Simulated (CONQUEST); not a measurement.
## Energy of InAs along an even scaling of the cell

System: InAs (4 atoms in the cell).
Method: Kohn-Sham DFT of a periodic cell, PBE, PseudoDojo NC PBE, no spin polarisation (CONQUEST 1.3).

The 7 runs differ only in the geometry, by an even scaling of the cell at fixed fractional positions. The structure derives from a Materials Project entry.

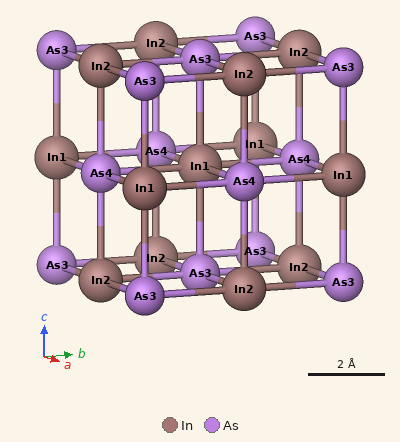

Figure 1. The structure of run 4 (ball-and-stick view of the cell 2 times as large as that of the calculation, set on its symmetry axes, seen slightly off an axis; atoms are numbered from 1 in the order of the input).

**Input of run 4**
```
IO.Title InAs
IO.Coordinates coords.dat
IO.FractionalAtomicCoords T
IO.Iprint 2
IO.Iprint_init 1
General.NumberOfSpecies 2
General.PseudopotentialType hamann
AtomMove.TypeOfRun static
AtomMove.FullStress T
Grid.PointsAlongX 40
Grid.PointsAlongY 40
Grid.PointsAlongZ 60
DM.SolutionMethod diagon
Diag.MPMesh T
Diag.GammaCentred T
Diag.MPMeshX 7
Diag.MPMeshY 7
Diag.MPMeshZ 5
Diag.kT 0.00183747
minE.SCTolerance 1e-6
SC.MaxIters 100
IO.AtomChargeOutput T
%block ChemicalSpeciesLabel
1 114.820 In
2 74.920 As
%endblock
```

Command:
```bash
OMP_NUM_THREADS=1 Conquest
```

Lattice vectors (Å) and fractional positions of run 4:
```
   4.069122    0.000000    0.000000
   0.000000    4.069122    0.000000
   0.000000    0.000000    5.754608
In  0.000000  0.000000  0.500000
In  0.500000  0.500000  0.000000
As  0.000000  0.000000  0.000000
As  0.500000  0.500000  0.500000
```

Run 2 has the same physical settings and fractional positions; its lattice vectors (Å) are:
```
   4.014127    0.000000    0.000000
   0.000000    4.014127    0.000000
   0.000000    0.000000    5.676833
```

**Results, with one run withheld**

```csv
run,volume per atom (Å³),"free energy per atom, from the lowest run given (meV)",pressure (GPa)
1,22.392,38.98,6.32
2,22.868,?,?
3,23.344,10.55,3.24
4,23.821,3.30,1.73
5,24.297,0.00,0.43
6,24.774,0.16,−0.59
7,25.250,3.52,−1.55
```

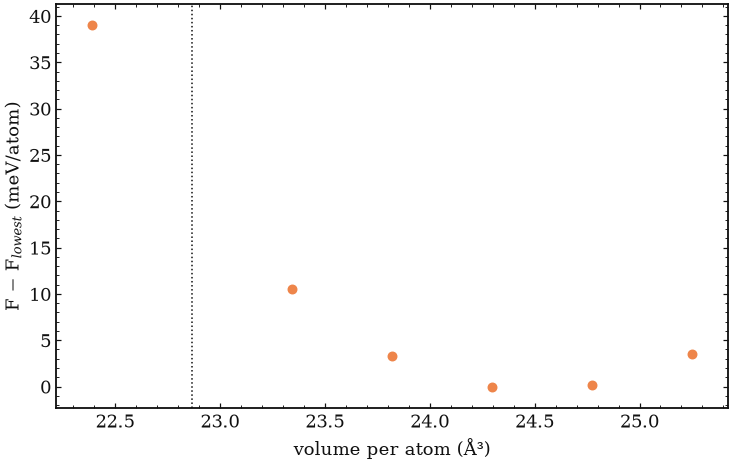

Figure 2. Free energy per atom of the runs given; the dotted line marks run 2.

What should run 2 give?

A cubic polynomial in V^(−2/3) (the Birch–Murnaghan form), fitted to the 6 runs given, misses them by at most 0.03 meV per atom. With x = V^(−2/3) − 0.12036 Å⁻², it reads F = 2.0365 + 2610.9 x + 7.237e+05 x² + 3.192e+06 x³ (meV per atom). At run 2 it gives 22.27 meV per atom, and the run itself gives 22.52. The slope of the fit gives a pressure −dF/dV of 4.75 GPa there, and the run prints 4.76 GPa. The fit has its minimum at 24.504 Å³ per atom, where V d²F/dV² gives 57.7 GPa: the bulk modulus at this level, since symmetry fixes the shape and the positions.

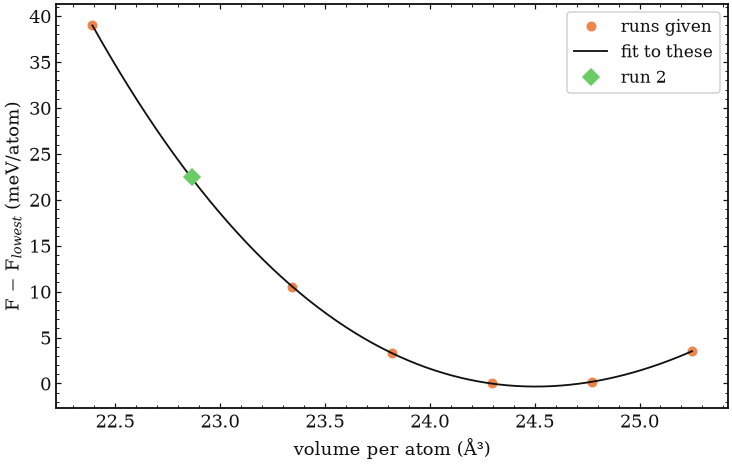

Figure 3. The fit and the withheld run.

**Some lines of the output (run 2)**
```
[...]
          DFT Total Energy                 :      -344.984211397362742 Ha
          Free Energy (E-TS)               :      -344.985457964454838 Ha
          DFT Total Energy                 :      -344.984787783519835 Ha
          Free Energy (E-TS)               :      -344.985366524612004 Ha
          DFT Total Energy                 :      -344.984821391082960 Ha
          Free Energy (E-TS)               :      -344.985366096687358 Ha
          DFT Total Energy                 :      -344.984824002231505 Ha
          Free Energy (E-TS)               :      -344.985365721873791 Ha
          DFT Total Energy                 :      -344.984822735029979 Ha
          Free Energy (E-TS)               :      -344.985365964333596 Ha
          DFT Total Energy                 :      -344.984823412794753 Ha
      | Free Energy as E-TS      =      -344.985365964333596 Ha
      |* DFT total energy        =      -344.984823412794753 Ha
    force: Average pressure:      4.75797247 GPa
```

Notes: Points of doubt noted for this run: small atomic basis. With a small basis of atomic orbitals these values can differ much from converged plane-wave results.

Timing: 7 timed runs behind this (PBE equation of state) needed 45 to 56 s of wall time each (median 53 s), on one thread of Intel Xeon Platinum 8488C (Sapphire Rapids). The hosts were shared with other jobs, which can slow a run.
